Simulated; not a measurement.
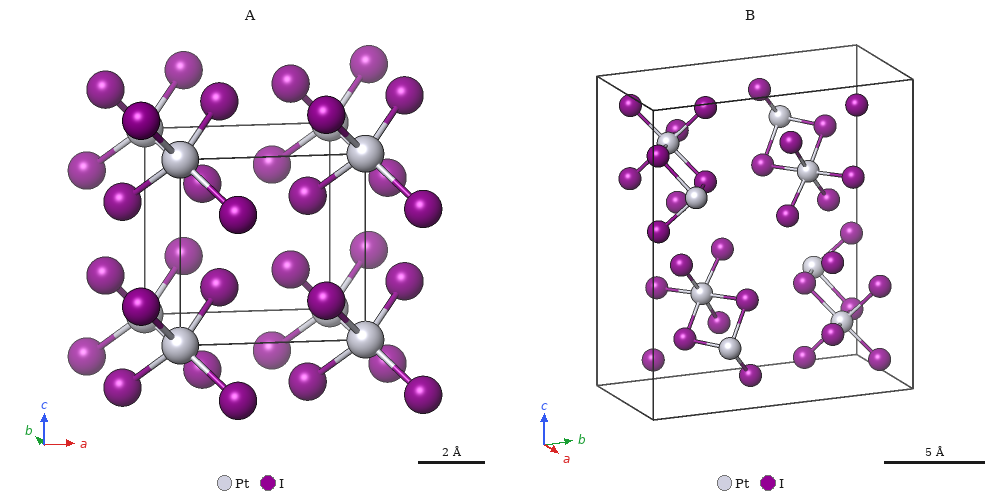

Two structures of PtI4, each relaxed to rest (conventional cells in solid outline, small ones repeated, not to one scale). Method: DFT PBE, scalar-relativistic, plane waves, PAW, without spin polarisation.

Which structures are these?

Answer. A: 5 atoms a cell on a primitive cubic lattice, P-43m. B: 40 atoms a cell on a primitive orthorhombic lattice, Pbca.

Compare their energies: which is lower?

Answer. B is lower, by 314 meV/atom at this level of theory (energies at zero smearing). Volumes: A 37.6, B 40.5 Å³/atom.

One or both may be structure types tried for this composition rather than known phases.

Of two timed runs behind this (PBE cell relaxation), the shorter took 2.9 min of wall time and the longer 13 min, on 1 to 4 threads of AMD EPYC 9R45 (Zen 5) or Intel Xeon Platinum 8259CL (Skylake/Cascade Lake). Shared hosts; development build.
